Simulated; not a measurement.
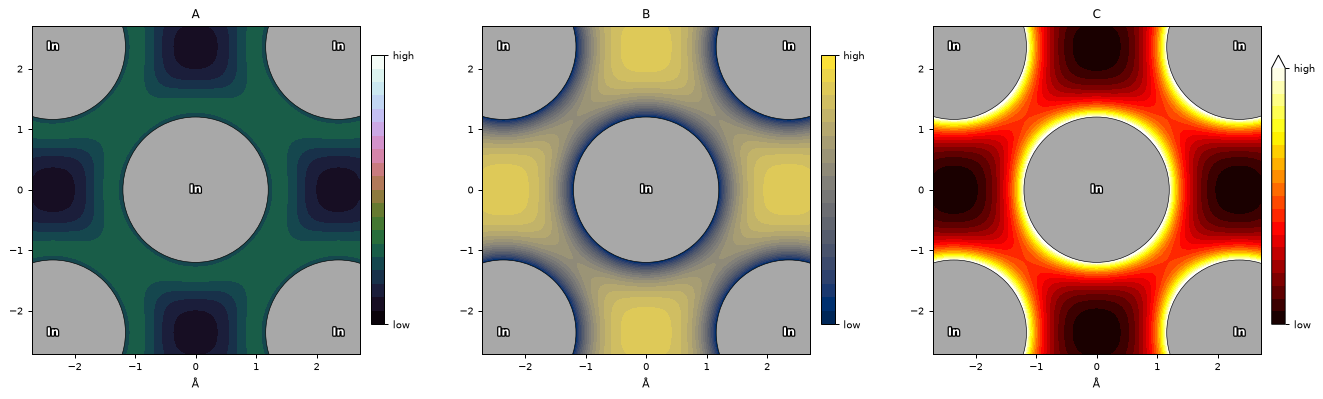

In: 3 fields on the (010) plane of the conventional cell, with unlabelled colour scales. Grey discs cover the atomic cores.

Space group Fm-3m; a cell that goes back to a database of computed crystals (as listed there, or changed since), not necessarily the ambient phase; computed without spin polarisation.

Theory: DFT r2SCAN, scalar-relativistic, plane waves, PAW.

```cif
data_structure
_symmetry_space_group_name_H-M 'P 1'
_symmetry_Int_Tables_number 1
_cell_length_a 4.7201
_cell_length_b 4.7201
_cell_length_c 4.7253
_cell_angle_alpha 90.000
_cell_angle_beta 90.000
_cell_angle_gamma 90.000
_cell_volume 105.28
loop_
_atom_site_label
_atom_site_type_symbol
_atom_site_fract_x
_atom_site_fract_y
_atom_site_fract_z
_atom_site_occupancy
In1 In 0.00000 0.00000 0.00000 1
In2 In 0.50000 0.00000 0.50000 1
In3 In 0.50000 0.50000 0.00000 1
In4 In 0.00000 0.50000 0.50000 1
```

### Match the panels to the quantities (electron localisation function, electrostatic potential energy of an electron and valence pseudo-density).

Panel A: electron localisation function. Panel B: electrostatic potential energy of an electron (low next to the atoms, rising into the space between them). Panel C: valence pseudo-density. From the grid: In–In (3.34 Å): ρ at the midpoint is about 0.13 e/Å³; the ELF is about 0.30 at the midpoint; no localised pair shows between them.

Time and hardware: the r2SCAN cell relaxation behind this took 27 s on 8 threads of Intel Xeon at 2.7 GHz, with a peak memory of 0.63 GiB. Command: `dft run input.yaml --threads 8 --pin off --max-ram 20480MiB --backend cpu --events-out ev --progress --plain --runs-dir out`. The host was shared with other jobs. The program was a development build.
